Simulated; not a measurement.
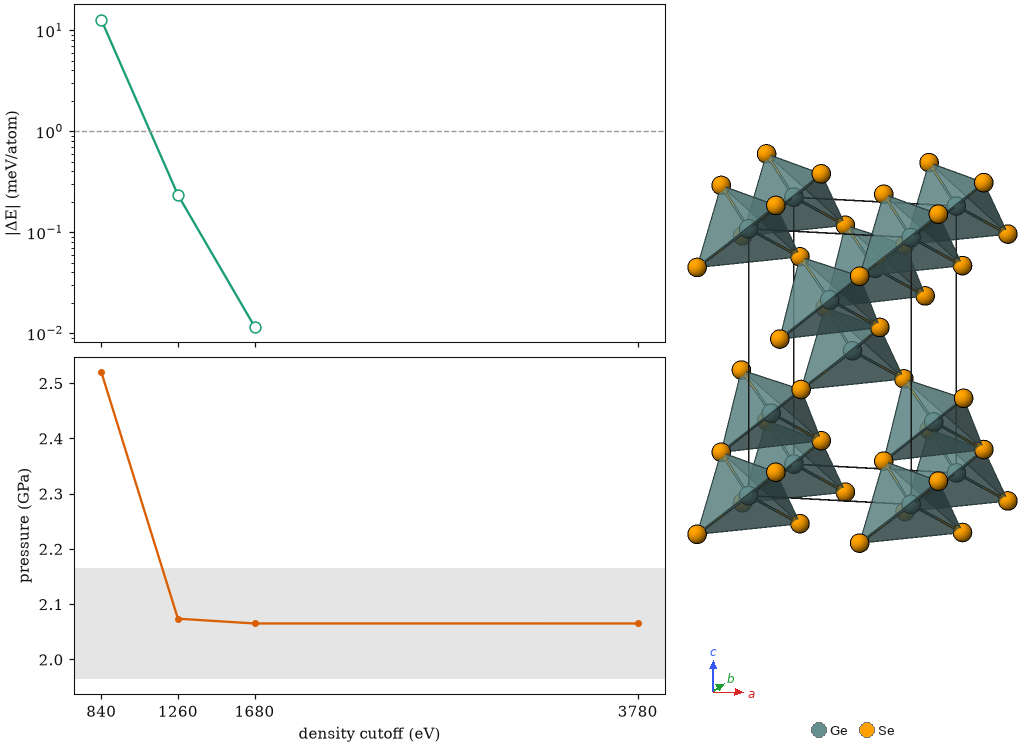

Beside the plot: the structure in its conventional cell.

One cell, run at 4 values of the density cutoff.
- system: GeSe2 (I-42d, 6 atoms in the cell)
- method: DFT PBE, scalar-relativistic, plane waves, PAW; cutoff 420 eV, 6×6×6 k-mesh, Gaussian smearing of 0.02 eV
ΔE is the free energy less its value at the largest setting, 3780 eV.
Dashed lines or grey bands mark the tolerance: 1 meV/atom and 0.1 GPa.
On logarithmic panels, open markers lie below the reference value and filled ones above.
The atoms sit off their equilibrium sites.

> From which setting is the free energy converged to 1 meV/atom?

The free energy is within 1 meV/atom of the largest setting's value from 1260 eV on. It is off by 13 meV/atom at 840 eV (always below it).

> How does the pressure behave (tolerance 0.1 GPa)?

The pressure is within 0.1 GPa of the largest setting's value from 1260 eV on. It is 2.52 GPa at 840 eV and 2.07 GPa at 3780 eV.

Timing: 4 timed runs behind this (PBE single point; inputs of 6 atoms) needed 27 to 35 s of wall time each, on one thread of Intel Xeon Platinum 8259CL (Skylake/Cascade Lake). The hosts were shared, and the program was a development build.
